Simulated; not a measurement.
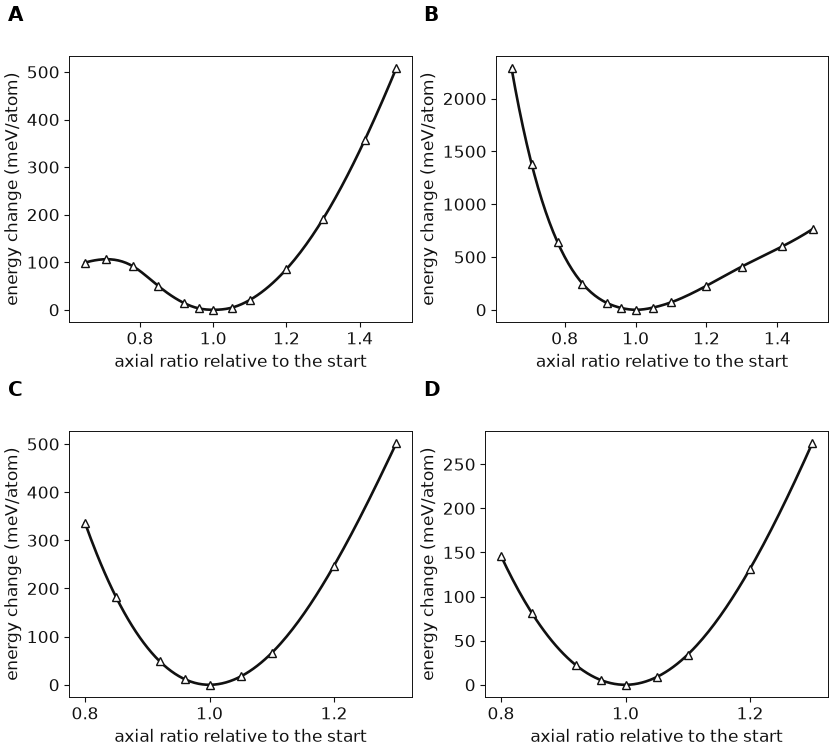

Each panel shows the energy change against relative axial ratio for one of these solids: Al, Fm-3m (No. 225), 15.6 Å³/atom, path tetragonal; P, Pm-3m (No. 221), 13.7 Å³/atom, path tetragonal; WSe₂, P6_3/mmc (No. 194), 18.7 Å³/atom, path axial; ZrS₂, P-3m1 (No. 164), 22.3 Å³/atom, path axial.

How it was computed, with an electronic-structure code: deformation of a crystal at fixed volume, lengths along the axis scaled against those across it, fractional coordinates fixed, by plane-wave density functional theory with PAW datasets, free energies less that of the undisturbed cell, pressure positive in compression; scalar-relativistic. Level: PBEsol with D3(BJ), no spin polarisation.

Match the panels to the solids.

Answer. A is Al (energy change from 0 meV/atom to 508 meV/atom); B is P (energy change from 0 meV/atom to 2288 meV/atom); C is WSe₂ (energy change from 0 meV/atom to 502 meV/atom); D is ZrS₂ (energy change from 0 meV/atom to 274 meV/atom).

For WSe₂, limits of the calculation: gap closes along the scan on a mesh chosen for the insulator; the atomic fractions, and in a volume scan the shape, are frozen while scaling, which makes layered, chain and framework solids too stiff.

For ZrS₂, limits of the calculation: gap closes along the scan on a mesh chosen for the insulator; reference crystal is not relaxed; the atomic fractions, and in a volume scan the shape, are frozen while scaling, which makes layered, chain and framework solids too stiff.

Time and hardware: 44 of the runs behind this (PBEsol+D3(BJ) single point) needed 1.6 to 12 s of wall time each (median 6.7 s), on one thread of various Arm Neoverse and Intel Xeon processors. Launch command: `dft run input.yaml --threads 1 --pin off --max-ram 2560MiB --backend cpu --events-out ev --progress --plain --runs-dir out`. The hosts were shared, so the times are rough. The program was a development build.
